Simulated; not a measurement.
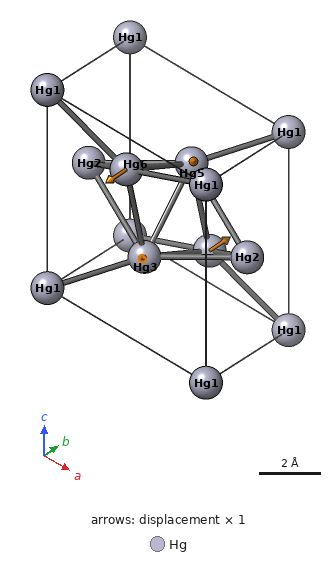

This is a relaxation of solid Hg (set up in P2_1/c). The starting structure is drawn; orange arrows show the displacements (the part carried along by the change of the cell is left out), at their true length.

The picture is a ball-and-stick view of the cell of the calculation, seen slightly off an axis.

These are results of DFT PBEsol, scalar-relativistic, plane waves, PAW, not measurements. Set-up: plane-wave cutoff 420 eV; k-point mesh 6 × 4 × 6; occupations gaussian; smearing width 0.02 eV; no spin polarisation; cell and atoms relaxed; force threshold 0.005 eV/Å; at most 80 steps.

Question: Describe the change and its energy.

Answer: After 20 accepted moves (25 points after the start) the energy has fallen by 284 meV per atom. Largest force component: 0.08 eV/Å at the start, 0.0013 eV/Å at the end. The pressure goes from −1.77 to 0.01 GPa. The line search rejected the trial steps at points 10, 15, 21 of the run, counted from 0. The SCF was repeated twice at an unchanged geometry on a basis and grid sized afresh for the cell, which shifted the energy by 1.6 meV per atom at most. The largest moves relative to the cell, 0.95 Å, are those of Hg atoms. The drawn cell changes as follows: a 6.316 → 5.226 Å (−17.3 %), b 6.865 → 5.492 Å (−20.0 %), c 6.858 → 5.366 Å (−21.8 %), β 114.4° → 112.8°; the volume changes by −47.6 %. Near-neighbour distances that change, for instance: Hg–Hg 5.441 → 3.242 Å, Hg–Hg 5.078 → 3.189 Å, Hg–Hg 4.544 → 2.940 Å, Hg–Hg 4.901 → 3.318 Å. The space group (tolerance 0.01 Å) goes from P2_1/c (No. 14) to C2/m (No. 12).

Cost: the PBEsol cell relaxation behind this (6 atoms in its input) took 26 min on one thread of Arm Neoverse V1, with a peak memory of 1 GiB. The command was `dft run input.yaml --threads 1 --pin off --max-ram 2560MiB --backend cpu --events-out ev --progress --plain --runs-dir out`. The host was shared, so the time is rough. The program was a development build.
